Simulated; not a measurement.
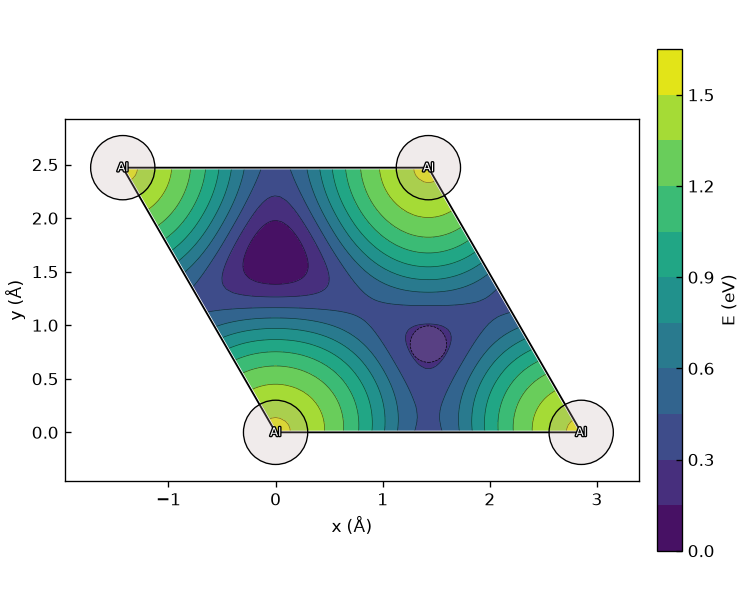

S on an Al(001) slab cut from the P6_3/mmc phase, its upper half relaxed before the scan (36 atoms of substrate and one adsorbate in a 2 × 2 cell). S is moved over the surface cell; relaxed at each place: the height of the adsorbate's atoms; substrate rigid; the origin of the map has the adsorbate above Al33. Places are given modulo a cell vector. The map is drawn in real space over the plane of the surface. The scan uses a 6 × 6 grid; 10 points were computed and 26 follow by symmetry. Places are given in fractions of the 1 × 1 surface cell. Energies are in eV, from the lowest grid point. These are results of an electronic-structure code, DFT PBE, scalar-relativistic, plane waves, PAW, not measurements. Settings: cutoff 420 eV, k-mesh 6×6×1, gaussian smearing 0.1 eV, no spin polarisation.

In the figure: filled contours, labelled circles for the atoms of the top layer and small ones for the second layer, the outline of one cell of the plane. Between grid points the surface is interpolated.

The lowest grid point is at a threefold hollow over a third-layer Al atom, (2/6, 4/6) of the cell vectors. There is a further well near a threefold hollow over a second-layer Al atom, (4/6, 2/6) of the cell vectors (0.24 eV above the lowest at that grid point). The highest grid point, the top site over a surface Al atom, (0/6, 0/6) of the cell vectors, lies 1.52 eV above the lowest. On the interpolated surface the easiest way out of the lowest well to the well at a threefold hollow over a second-layer Al atom, (4/6, 2/6) of the cell vectors passes a barrier of about 0.42 eV. At the lowest point the adsorbate has 3 Al at 2.34 Å as nearest neighbours, at the highest 1 Al at 2.14 Å. Its relaxed height above the top atom is 1.67 Å at the lowest and 2.14 Å at the highest point.

S is replaced by C; all else is set up alike.

What will the new map look like?

The minimum (interpolated where it lies between grid points) moves from a threefold hollow over a third-layer Al atom, (2/6, 4/6) of the cell vectors to a threefold hollow over a second-layer Al atom, (4/6, 2/6) of the cell vectors. The span from the lowest to the highest grid point grows from 1.52 to 3.41 eV. The easiest pass out of the lowest well goes from about 0.42 to about 0.89 eV on the interpolated surfaces. Higher wells of the new map: a threefold hollow over a third-layer Al atom, (2/6, 4/6) of the cell vectors, 0.09 eV up (that grid point lay 0.00 eV up before). In the new map: at the lowest point the adsorbate has 3 Al at 1.91 Å as nearest neighbours, at the highest 1 Al at 1.90 Å. Its relaxed height above the top atom is 0.97 Å at the lowest and 1.90 Å at the highest point.

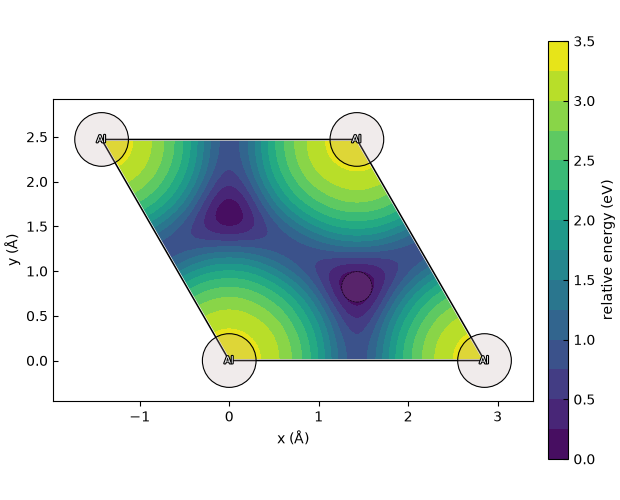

The map after the change, on a colour scale of its own. In the figure: filled contours, labelled circles for the atoms of the top layer and small ones for the second layer, the outline of one cell of the plane. Between grid points the surface is interpolated.

PAW datasets: the set soft_1.

Time and hardware: of two timed runs behind this (inputs of 37 atoms), the shorter took 5.8 min of wall time and the longer 25 min, on 4 threads of AMD EPYC 9R45 (Zen 5) or Arm Neoverse V1. Launch command: `dft run input.yaml --threads 4 --pin off --max-ram 12288MiB --backend cpu --events-out ev --progress --plain --runs-dir out`. The hosts were shared with other jobs. The program was a development build.
